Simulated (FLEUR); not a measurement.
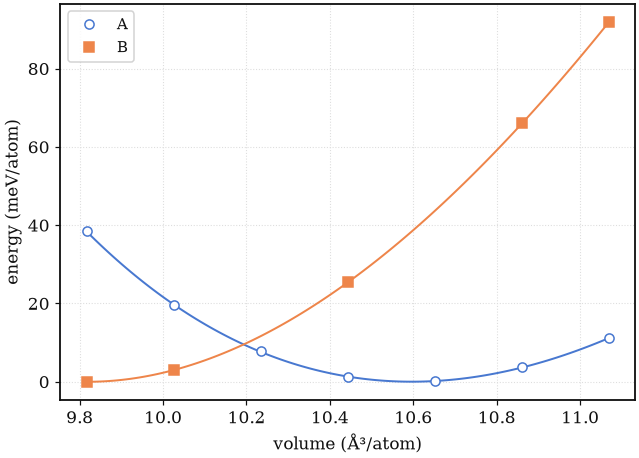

The figure compares two calculations of the energy against volume, each curve from its own zero. The first is for NiO₂, space group P-3m1 (No. 164).

The cell holds 3 atoms.

Calculation (FLEUR MaX-R8.1 (later development tree)): all-electron LAPW DFT, collinear spins; energies at scaled volumes of the given cell, shape and fractions fixed, counted from the fit's minimum, third-order Birch-Murnaghan fit. Level: BH, collinear spin. Hubbard U: Ni d 5 eV.

- k mesh: 9×9×5
- occupations: Fermi–Dirac
- smearing width: 0.02 eV
- potentials: all electron
- program settings: basis FLAPW, kmax 5.07 1/bohr

In the second, the level changes from BH, Hubbard U: Ni d 5 eV to PBE. The second calculation uses smearing width 0.05 eV.

> Which of A and B is the second calculation, and what did the change do?

A. The equilibrium volume rises from 9.82 to 10.60 Å³/atom (+7.9 %) and the bulk modulus falls from 229 to 184 GPa (−20 %).

For BH, Hubbard U: Ni d 5 eV, limits of the calculation: the fit and the printed pressures don't fully agree, or the minimum lies near the end of the range; shape and atomic fractions are frozen while scaling, which makes layered, chain and framework solids too stiff.

For PBE, limits of the calculation: shape and atomic fractions are frozen while scaling, which makes layered, chain and framework solids too stiff.

V0 and the bulk modulus come from third-order Birch–Murnaghan fits.
